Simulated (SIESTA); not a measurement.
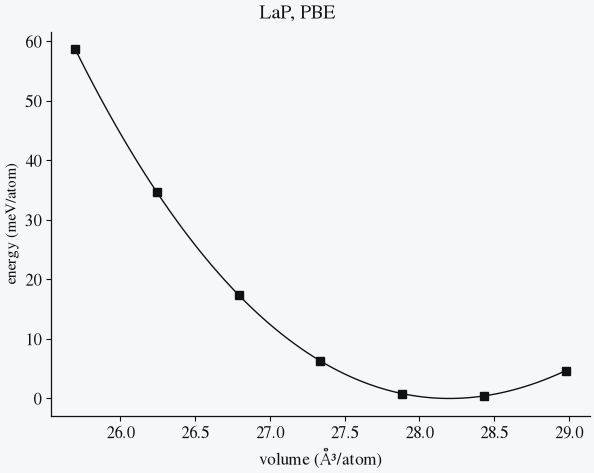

The figure shows the energy against volume for LaP, space group Fm-3m (No. 225).

Structure:
```
La P
1.0
     0.00000    3.01250    3.01250
     3.01250    0.00000    3.01250
     3.01250    3.01250    0.00000
La P
1 1
Cartesian
  0.0000 0.0000 0.0000
  3.0125 3.0125 3.0125
```

Calculation (SIESTA 5.4.2): DFT in numerical atomic orbitals with pseudopotentials, no spin polarisation; energies at scaled volumes of the given cell, shape and fractions fixed, counted from the fit's minimum, third-order Birch-Murnaghan fit. Level: PBE.

k mesh 8×8×8; occupations Fermi–Dirac; smearing width 0.05 eV; potentials PseudoDojo 0.4 standard, converted to PSML; program settings basis DZP, mesh cutoff 800 Ry.

This calculation gives: equilibrium volume 28.20 Å³/atom and bulk modulus 72.8 GPa.

Now P is replaced by Te on all its sites, which gives LaTe in the same structure. The second calculation uses k mesh 7×7×7. What happens?

The equilibrium volume rises from 28.20 to 35.26 Å³/atom (+25 %) and the bulk modulus falls from 72.8 to 53.1 GPa (−27 %).

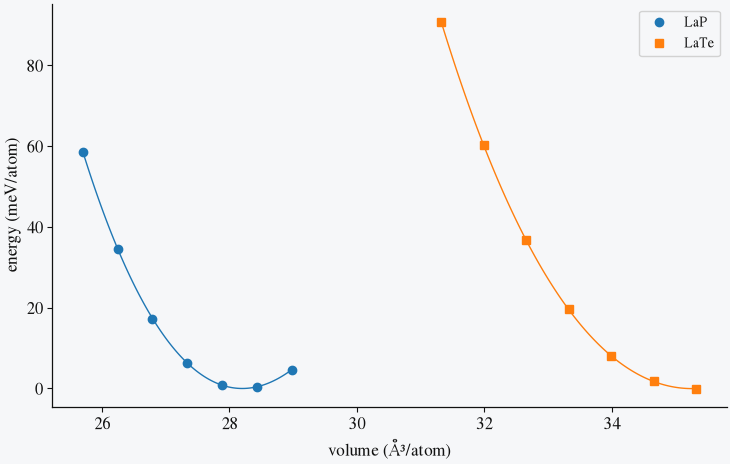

The two results together.

For LaP, limits of the calculation: mulliken charges of long orbitals.

For LaTe, limits of the calculation: the fit and the printed pressures may not fully agree, or the minimum may lie near the end of the range.

V0 and the bulk modulus come from third-order Birch–Murnaghan fits.

Of two timed runs behind this (PBE equation of state; inputs of 2 atoms), the shorter needed 5.5 min of wall time and the longer 7.2 min, on one thread of Arm Neoverse V1 or Arm Neoverse V2. The hosts were shared, so the times are rough.
